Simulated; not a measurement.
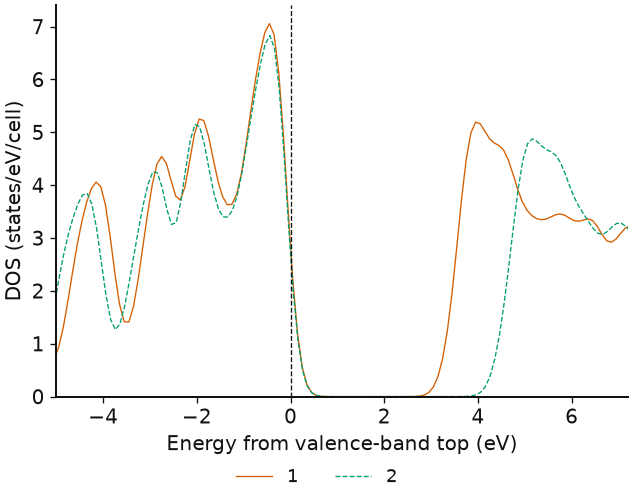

Total densities of states of SiS2, space group I-42d (No. 122), 6 atoms in the primitive cell (a = 5.559 Å, c = 8.674 Å (tetragonal axes)), by two methods on the same cell. The DOS curves are built from the levels of the k mesh with Gaussians 0.55 eV wide, which also blur the band edges; ripples of that width can come from the mesh. Each is counted from its own valence-band top.

**Which curve is which? The methods: HSE06, PBE.**

1 is PBE; 2 is HSE06. PBE gives a gap of 3.20 eV and HSE06 gives a gap of 4.21 eV.

Settings. PBE: built-in PAW, no spin polarisation, no spin-orbit coupling, 7×7×7 k mesh, 420 eV cutoff, Fermi-Dirac smearing of 0.05 eV. HSE06: built-in PAW, no spin polarisation, no spin-orbit coupling, 6×6×6 k mesh, 420 eV cutoff, Fermi-Dirac smearing of 0.05 eV.

Gaps are the smallest over all k points computed. The cell comes from a database of computed structures, and whether it is the stable form of this composition wasn't checked. LDA, GGA and most meta-GGA functionals understate gaps. HSE06: the PAW data sets were made with another functional.

Wall-clock times with 6 atoms in the input: PBE band structure, 28 s on one thread of Intel Xeon at 2.3 GHz; HSE06 band structure, 2.7 min on one NVIDIA H100 GPU, with 2 threads of AMD EPYC 7R13 (Zen 3). This isn't a like-for-like benchmark. The hosts were shared, and the program was a development build.
